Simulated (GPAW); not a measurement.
The GPAW input:

```python
from ase import Atoms
from ase.dft.bandgap import bandgap
from ase.io import write
from ase.units import GPa
from gpaw import GPAW, PW

atoms = Atoms(['Al', 'Al', 'N', 'N'],
              cell=[[3.3121157418, 0.0, 0.0],
                    [-1.6560578709, 2.8683763727, 0.0],
                    [0.0, 0.0, 4.187563]],
              scaled_positions=[[0.6666666667, 0.3333333333, 0.25],
                                [0.3333333333, 0.6666666667, 0.75],
                                [0.6666666667, 0.3333333333, 0.75],
                                [0.3333333333, 0.6666666667, 0.25]],
              pbc=True)

calc = GPAW(mode=PW(800),
            xc='MGGA_X_R2SCAN+MGGA_C_R2SCAN',
            kpts={'size': (8, 8, 5), 'gamma': True},
            occupations={'name': 'fermi-dirac', 'width': 0.05},
            nbands=18,
            convergence={'density': 1e-05, 'energy': 1e-05},
            maxiter=150,
            txt='gpaw.txt')
atoms.calc = calc
energy = atoms.get_potential_energy()
forces = atoms.get_forces()
stress = atoms.get_stress()
calc.write('gs.gpw')
write('result.traj', atoms)
print(f'Energy: {energy:.6f} eV')
print('Forces (eV/A):')
print(forces.round(4))
print('Stress (GPa):', (stress / GPa).round(3))
print('Fermi level:', round(calc.get_fermi_level(), 4), 'eV')
print(f'Gap: {bandgap(calc)[0]:.4f} eV, direct: {bandgap(calc, direct=True)[0]:.4f} eV')

path = atoms.cell.bandpath('GMKGALHA,LM,KH', npoints=80, eps=1e-4)
bs_calc = calc.fixed_density(kpts=path, symmetry='off', nbands=28,
                             convergence={'bands': 'CBM+6.0', 'eigenstates': 1e-6}, txt='bands.txt')
bs = bs_calc.band_structure()
bs.write('bs.json')
print(f'Gap on the path: {bandgap(bs_calc)[0]:.4f} eV')
```

System: AlN, space group P6_3/mmc, 4 atoms in the cell.

GPAW 26.7.0; r2SCAN, GPAW PAW data sets (gpaw-data 1.2.1), no spin polarisation, no spin-orbit coupling, 8×8×5 k mesh, 800 eV cutoff, Fermi-Dirac smearing of 0.05 eV.

What does the calculation give for the electronic structure? The path is Γ–M–K–Γ–A–L–H–A|L–M|K–H.

The material is gapped. The gap along this path is 3.88 eV and direct: both edges lie at Γ. The top valence level at Γ is a single band, not degenerate (spin aside). The top valence band spans 2.9 eV and the lowest conduction band 3.7 eV. The direct gaps are 7.52 eV at L, 3.88 eV at Γ and 6.09 eV at M.

The PAW data sets were made with another functional. LDA, GGA and most meta-GGA functionals understate gaps. The cell is at −4 GPa in this functional. The usual form of AlN is wurtzite.

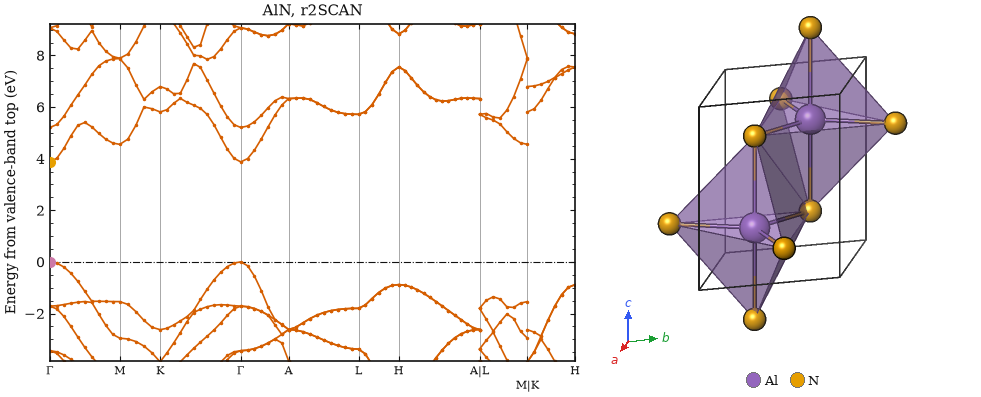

Band structure, beside the structure. Energies are counted from the top of the valence band.

Timing: a run of the r2SCAN band structure behind this (4 atoms in its input) needed 2.8 min (wall time) on one thread of Arm Neoverse V2. The host was shared with other jobs.
